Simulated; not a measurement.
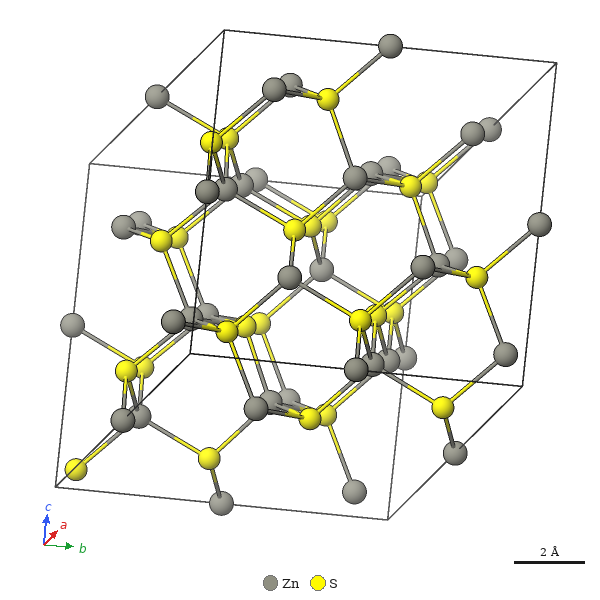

Crystal structure, ball-and-stick style, seen from a general direction. The wireframe shows the supercell. The host is ZnS, in a cell of 48 sites, and the cell carries a charge of -1.

Spot the defect.

A zinc vacancy. Around the empty site lie four S at about 2.3 Å.

All computed values are from DFT PBE, scalar-relativistic, plane waves, PAW. Settings: a basis cut at 420 eV, a 2×2×2 sampling of the Brillouin zone, Gaussian smearing of 0.01 eV, collinear spins.

Does the defective cell carry a moment?

Yes, a net moment of 1.0 μB per cell in this solution.

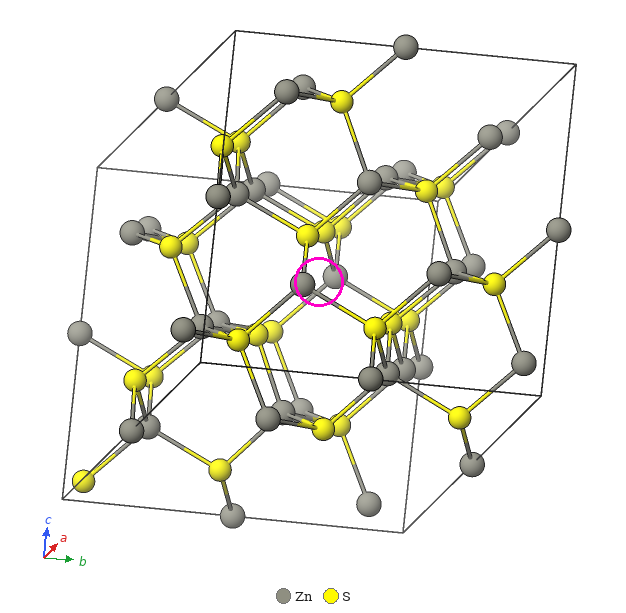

The same cell with a ring at the defect's site.

The atoms were relaxed in the host's cell with the program, DFT PBE, scalar-relativistic, plane waves, PAW.

Run time: the PBE relaxation behind this (47 atoms in its input) took 3.2 min of wall time on 4 threads of Arm Neoverse V1, with a peak memory of 4.5 GiB. The machine was shared with other jobs. The program was a development build.
